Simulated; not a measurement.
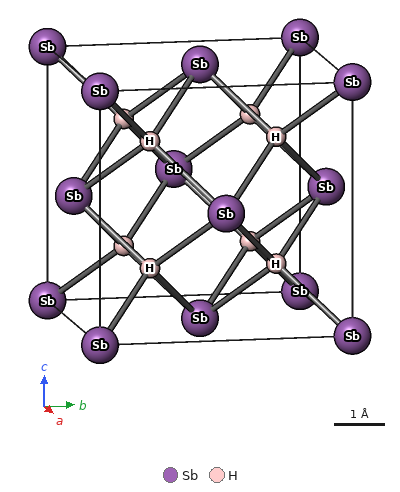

Figure 1. The input geometry (ball-and-stick view of the cell 4 times as large as that of the calculation, set on its symmetry axes, seen slightly off an axis). An atom can appear more than once, as a periodic image. Near neighbours in the periodic cell (some may lie outside the picture): Sb has 8 H at 2.25 Å; H has 4 Sb at 2.25 Å.

## Geometry relaxation, with input and output: SbH$_{2}$

System: SbH$_{2}$ (Fm-3m, 3 atoms in the cell).
Method: DFT PBEsol, scalar-relativistic, plane waves, PAW, no spin polarisation.

The structure was made by swapping elements on the sites of another compound; it need not be a known phase. It belongs to a series of runs on one base structure; here: V -> Sb on all its sites, cell and atoms relaxed.

**The input**
```yaml
crystal:
  lattice:
    - [0.0, 2.6015800727, 2.6015800727]
    - [2.6015800727, 0.0, 2.6015800727]
    - [2.6015800727, 2.6015800727, 0.0]
  atoms:
    - { symbol: Sb, position: [0.0, 0.0, 0.0] }
    - { symbol: H, position: [0.25, 0.25, 0.25] }
    - { symbol: H, position: [0.75, 0.75, 0.75] }
basis:
  ecutwfc: 420
kpoints:
  mp_grid: { grid: [14, 14, 14] }
hamiltonian:
  xc: pbesol
scf:
  occupations: { method: gaussian, width: 0.1 }
output:
  forces: true
  stress: true
  eigenvalues: true
  write_density: true
  write_potential: true
  elf: true
  volumetric_format: npy
relax:
  adjacent_minimum: "off"
  f_tol: 0.01
  max_steps: 60
  cell: { stress_tol: 0.1 }
```

Launched with:
```bash
dft run input.yaml --threads 1 --pin off --max-ram 2560MiB --backend cpu --events-out ev --progress --plain --runs-dir out
```

**Log**
```
Engine: dft, aarch64-unknown-linux-gnu
Pseudopotentials: kind: paw
Pseudopotential: Sb, paw, valence charge 15, recommended cutoff 420 eV (normal), Sb.paw
Pseudopotential: H, paw, valence charge 1, recommended cutoff 420 eV (normal), H.paw
Functional definition: PBEsol
  exchange = pbesol_x
  correlation = pbesol_c
Crystal: 3 atoms, lattice volume = 35.216 Å³
Basis set: ecut = 420 eV, 701 PW (Γ), exchange–correlation on 50×50×50 points (8 copies of the dense FFT grid, shifted against one another)
Bands: 13, of which v1, the nominal top of the filled ones, is band 9 counted from 1 (8 counted from 0)
Symmetry: 48 space group operations
Space group: Fm-3m (ITA 225), of the structure as read, at distance tolerance 3.3e-5 Å
k-points: 104 of 2744
Non-local potential: Sb, projectors of the file, l = 0: 2, l = 1: 2, l = 2: 2, l = 3: 2
Non-local potential: H, projectors of the file, l = 0: 2, l = 1: 1
PAW form: soft (Blöchl's): semilocal exchange-correlation on the pseudo side does not see the compensation charge
PAW frozen core: Sb, regenerated for the run's functional, and the local potential with it (the file was generated under x = pbe(κ = 0.804, μ = 0.2195149727645171), c = pbe(β = 0.06672455060314922))
PAW one-centre angular grid: Sb, 590 points (default); XC on 64 Gauss nodes
PAW one-centre angular grid: H, 110 points (default); XC on 64 Gauss nodes
Initial density: superposition of atomic densities (neutral atoms: chi_scale 0, normalization atom), corrected by the library's trained network
Initial wavefunctions: pseudopotential atomic-orbital guess
Functional: x = pbesol(κ = 0.804, μ = 0.12345679012345678), c = pbesol(β = 0.046)
SCF iter   1: F=—  HF=-6437.510365 eV  |F-HF|=—  |Δ(HF+E_count)|=         —  Δρ=7.17e-3  dr2=1.35e-2  ethr=1.77e-3  ⟨swp⟩=5.1  Hψ=7425  notcnv=0
preconditioner: auto → Kerker (q_TF=auto, 2.416 Å⁻¹)  [metal: Δε(μ)=0.055 eV  Ē_g=11.159 eV  σ=0.100 eV  W_gap=0.30  n_scr=14 (ndim 8)  ℏωp=16.6 eV  f_vac=0.001  D(μ)=1.02/eV (n_scr^D=8)]
SCF iter   2: F=—  HF=-6437.506417 eV  |F-HF|=—  |Δ(HF+E_count)|=   3.95e-3  Δρ=3.64e-3  dr2=3.75e-3  ethr=7.94e-5  ⟨swp⟩=1.0  Hψ=2186  notcnv=0
SCF iter   3: F=—  HF=-6437.505318 eV  |F-HF|=—  |Δ(HF+E_count)|=   1.10e-3  Δρ=5.42e-4  dr2=1.15e-4  ethr=2.20e-5  ⟨swp⟩=2.6  Hψ=2211  notcnv=0  defer=6
SCF iter   4: F=—  HF=-6437.505317 eV  |F-HF|=—  |Δ(HF+E_count)|=   6.75e-7  Δρ=2.37e-4  dr2=3.37e-5  ethr=6.78e-7  ⟨swp⟩=2.1  Hψ=2048  notcnv=0  defer=6
SCF iter   5: F=—  HF=-6437.505327 eV  |F-HF|=—  |Δ(HF+E_count)|=   9.79e-6  Δρ=1.39e-4  dr2=6.23e-6  ethr=1.98e-7  ⟨swp⟩=1.4  Hψ=1370  notcnv=0  defer=6
SCF iter   6: F=—  HF=-6437.505324 eV  |F-HF|=—  |Δ(HF+E_count)|=   2.51e-6  Δρ=3.02e-5  dr2=2.85e-7  ethr=3.67e-8  ⟨swp⟩=2.0  Hψ=2171  notcnv=0  defer=6
SCF iter   7: F=-6437.505324 eV  HF=-6437.505324 eV  |F-HF|=3.76e-9  |Δ(HF+E_count)|=   1.20e-7  Δρ=2.79e-6  dr2=4.00e-9  ethr=5.88e-10  ⟨swp⟩=9.7  Hψ=8848  notcnv=0
SCF 1 converged in 7 iterations: F = -6437.505324 eV  dr2 = 4.00e-9
  greatest PAW one-centre occupation: 0.997 electrons in one spin orbital (limit 2), on the Sb atom at site 0 (counted from 0), in its partial waves of l = 2
relax step   1: F+E_penalty+E_count = -6437.50532432 eV  Δ(F+E_penalty+E_count) = +0.000e0 eV  max|allowed force component| = 1.156e-18 eV/Å  Δτ_max = 0.0000 Å  P = +0.018 GPa  Ω = 35.216 Å³  (7 SCF iters, dr2 threshold 1.00e-7 eV, accepted)
Initial density: handed on by an earlier stage of this run
Initial wavefunctions: pseudopotential atomic-orbital guess (no wavefunctions were taken with the density)
iter 1 solved again at ethr=2.33e-7 eV; its pass at ethr=3.10e-3 eV (dr2=3.96e-5 eV) is discarded
SCF iter   1: F=—  HF=-6437.505325 eV  |F-HF|=—  |Δ(HF+E_count)|=         —  Δρ=3.16e-6  dr2=4.62e-9  ethr=2.33e-7  ⟨swp⟩=2.9  Hψ=10628  notcnv=0
eigensolver tolerance schedule: the retry pair's looser diagonalisation over-reported the residual by 8570.54 of it (diagonalisation noise at 1.81 of the residual, at the tolerance the schedule requests for it); recorded, not acted on — ethr = c·dr2/N_el stays at c = 1.0e-1
preconditioner: auto → Kerker (q_TF=auto, 2.416 Å⁻¹)  [metal: Δε(μ)=0.049 eV  Ē_g=11.168 eV  σ=0.100 eV  W_gap=0.27  n_scr=14 (ndim 8)  ℏωp=16.6 eV  f_vac=0.000  D(μ)=0.97/eV (n_scr^D=8)]
SCF iter   2: F=—  HF=-6437.505324 eV  |F-HF|=—  |Δ(HF+E_count)|=   6.17e-7  Δρ=1.42e-6  dr2=9.99e-10  ethr=2.72e-11  ⟨swp⟩=2.5  Hψ=2319  notcnv=0
SCF iter   3: F=—  HF=-6437.505324 eV  |F-HF|=—  |Δ(HF+E_count)|=  2.67e-10  Δρ=6.98e-7  dr2=2.08e-10  ethr=5.88e-12  ⟨swp⟩=1.8  Hψ=1621  notcnv=0
SCF iter   4: F=-6437.505324 eV  HF=-6437.505324 eV  |F-HF|=2.73e-12  |Δ(HF+E_count)|=  6.55e-11  Δρ=1.04e-7  dr2=4.62e-12  ethr=1.00e-12  ⟨swp⟩=6.2  Hψ=5515  notcnv=0
SCF 2 converged in 4 iterations: F = -6437.505324 eV  dr2 = 4.62e-12
relax step   2: F+E_penalty+E_count = -6437.50532432 eV  Δ(F+E_penalty+E_count) = -1.916e-9 eV  max|allowed force component| = 4.096e-19 eV/Å  Δτ_max = 0.0000 Å  P = +0.018 GPa  Ω = 35.216 Å³  stress off target by 1.77e-2 GPa  SCF on the basis re-selected at this cell (its energy is not comparable with the rows above)  (4 SCF iters)
```

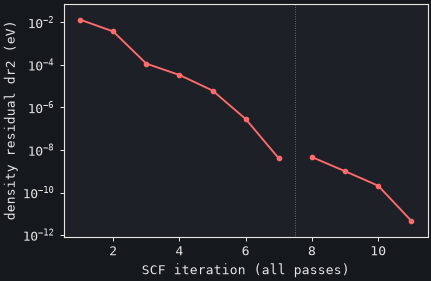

Figure 2. Convergence of the self-consistent field: density residual dr2 against the SCF iteration. The dotted lines part the SCF passes of the relaxation: geometry steps, rejected trials and re-solves on a re-selected basis. The passes take 7 and 4 iterations.

```
basis re-selected at this cell: Δ(F+E_penalty+E_count) = -1.916e-9 eV, ΔP = -0.000 GPa vs the last step (what re-selecting the basis moved, of the pressure what is left beyond the Pulay correction that the steps carried, after the strain that the cell walked since its last selection, with what the two solves' SCF thresholds leave and, on support functions, any second-order correction that the steps lacked; it is no measure of the basis error at this ecutwfc). This SCF's stress stands 1.77e-2 GPa from its target on what of the cell is left free (relax.cell.stress_tol is 1.00e-1 GPa) and its largest allowed force component is 4.10e-19 eV/Å (relax.f_tol is 1.00e-2 eV/Å): within both
SCF converged after 4 iterations
Free energy (F): -6437.505324 eV
Harris-Foulkes:  -6437.505324 eV  (|F-HF|=2.73e-12)
Internal energy: -6437.500469 eV  (E = F + TS)
E sigma→0 (E₀):  -6437.502897 eV
Entropy (-TS):   -0.004855 eV (-1.618 meV/atom)
Fermi energy:    9.254983 eV
--- Per-component energies (eV) ---
  E_band       = -176.840126
  E_kinetic    = 232.587111
  E_local      = -1581.575079  (includes V_loc(G=0)·N_el)
  E_nonlocal   = 365.849981
  E_hartree    = 709.287442
  E_xc         = -154.968255
  E_vxc        = -119.376546  (∫ρ·V_xc dr)
  E_paw        = -4499.268781  (= ΣΔE_a)
  E_vpaw       = -492.898614  (= ΣTr[D̂ρ^β])
  E_aug_tail   = -0.001926  (compensation charges beyond the density's cutoff)
  E_ewald      = -1509.742819
  E_core_change = 0.331857  (= ΣΔE_core)
  E_smearing   = -0.004855  (= −TS)
  E_closure    = 0.000000  (closes the sum)
  Σ components = -6437.505324   (vs F -6437.505324, Δ=0.00e0)
--- Forces (eV/Å), atoms counted from 1 ---
  atom   1  Sb    -0.00000000     0.00000000     0.00000000
  atom   2  H      0.00000000     0.00000000     0.00000000
  atom   3  H      0.00000000    -0.00000000     0.00000000
  max |Σ_I F_I| component: 2.89e-19 eV/Å
--- Stress (GPa, compression-positive) ---
        0.017688      -0.000000      -0.000000
       -0.000000       0.017688       0.000000
        0.000000       0.000000       0.017688
  P = ⅓ Tr σ = 0.0177 GPa (0.177 kbar)
--- Band table (eV; the first three rows and the last of 104) ---
  k-point 0: bands = ["-20.1873", "-20.1873", "-20.1873", "-20.1718", "-20.1718", "-4.1446", "8.1933", "11.9749", "11.9749", "11.9749", "13.1524", "16.4899", "16.4899"]
  k-point 1: bands = ["-20.1873", "-20.1864", "-20.1864", "-20.1718", "-20.1718", "-4.0632", "8.0610", "10.9027", "11.8666", "11.8666", "13.7235", "16.6717", "16.6717"]
  k-point 2: bands = ["-20.1873", "-20.1844", "-20.1844", "-20.1711", "-20.1711", "-3.8196", "7.4735", "9.6630", "11.6010", "11.6010", "13.9911", "17.0715", "17.0715"]
  k-point 103: bands = ["-20.1867", "-20.1799", "-20.1735", "-20.1635", "-20.1503", "0.7258", "2.5248", "3.3176", "7.0890", "12.6372", "14.5751", "15.8112", "18.9885"]
--- Relaxed structure (1 steps of the walk, 1 accepted, 1 SCFs on fresh bases) ---
  F+E_penalty+E_count = -6437.50532432 eV   max|allowed force component| = 4.096e-19 eV/Å   (the final SCF, on the basis selected at the relaxed cell)
  cell:  # Å, volume = 35.2161 Å³
    - [0.0, 2.6015800727, 2.6015800727]
    - [2.6015800727, 0.0, 2.6015800727]
    - [2.6015800727, 2.6015800727, 0.0]
  atoms:
    - { symbol: Sb, position: [0.0, 0.0, 0.0] }
    - { symbol: H, position: [0.24999999999999997, 0.24999999999999997, 0.24999999999999997] }
    - { symbol: H, position: [0.7499999999999999, 0.7499999999999999, 0.7499999999999999] }
```

**Trajectory as extended XYZ (Å, eV, eV/Å), 2 frames, from step=1 to step=2**
```
3
Lattice="0.0000 2.6016 2.6016 2.6016 0.0000 2.6016 2.6016 2.6016 0.0000" Properties=species:S:1:pos:R:3:forces:R:3 step=1 energy=-6437.50532 pressure_GPa=0.02
Sb    0.0000    0.0000    0.0000    0.0000   0.0000   0.0000
H     1.3008    1.3008    1.3008    0.0000   0.0000   0.0000
H     3.9024    3.9024    3.9024    0.0000   0.0000   0.0000
3
Lattice="0.0000 2.6016 2.6016 2.6016 0.0000 2.6016 2.6016 2.6016 0.0000" Properties=species:S:1:pos:R:3:forces:R:3 step=2 energy=-6437.50532 pressure_GPa=0.02
Sb    0.0000    0.0000    0.0000    0.0000   0.0000   0.0000
H     1.3008    1.3008    1.3008    0.0000   0.0000   0.0000
H     3.9024    3.9024    3.9024    0.0000   0.0000   0.0000
```

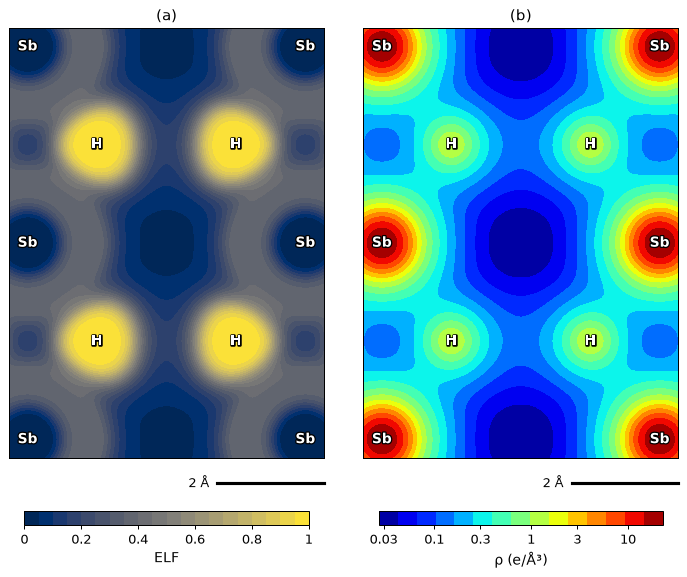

Figure 3. (a) ELF; (b) valence electron density on the (110) plane of the conventional cell. Away from the nuclei the density in this plane falls to 0.03 e/Å³ at its lowest. The plotted fields are those of the smooth pseudo-waves, so they aren't physical inside the PAW spheres.

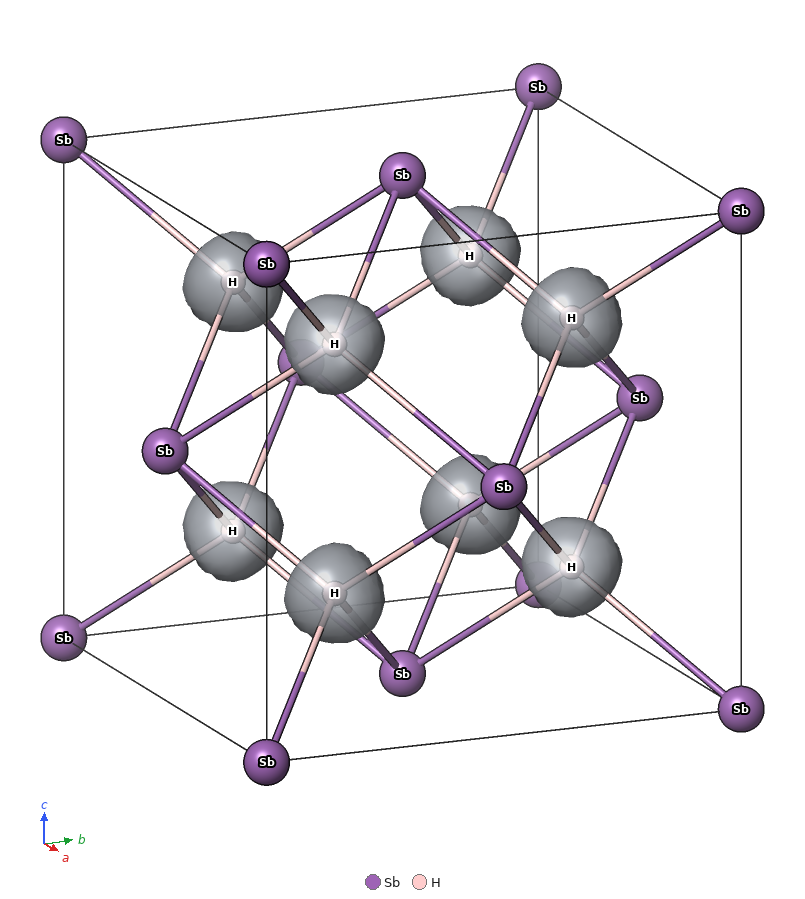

Figure 4. Isosurface of the electron localisation function at 0.9 (grey), seen slightly off an axis. Only the valence region is drawn (cores and ρ < 0.01 e/Å³ removed). Sticks mark near contacts. The outline is the cell set on symmetry axes. The ELF exceeds this value in eight regions around hydrogen nuclei, counted in one cell of 12 atoms. 

**Results in brief**

- outcome: converged
- space group (tolerance 0.01 Å): Fm-3m (225)
- electrons treated: 17
- free energy: −6437.5053 eV
- Fermi energy: 9.255 eV
- gap on the k-point mesh: none (metallic)
- pressure: 0.02 GPa
- final volume: 35.22 Å³
- largest force (length of the vector) at the end: under 0.001 eV/Å
- final cell: a = 3.679 Å, b = 3.679 Å, c = 3.679 Å, α = 60.00°, β = 60.00°, γ = 60.00°
- hardware: 1 thread of Arm Neoverse V2, 24 GiB of memory available, shared host
- wall time: 5.4 s
- peak memory: 0.34 GiB
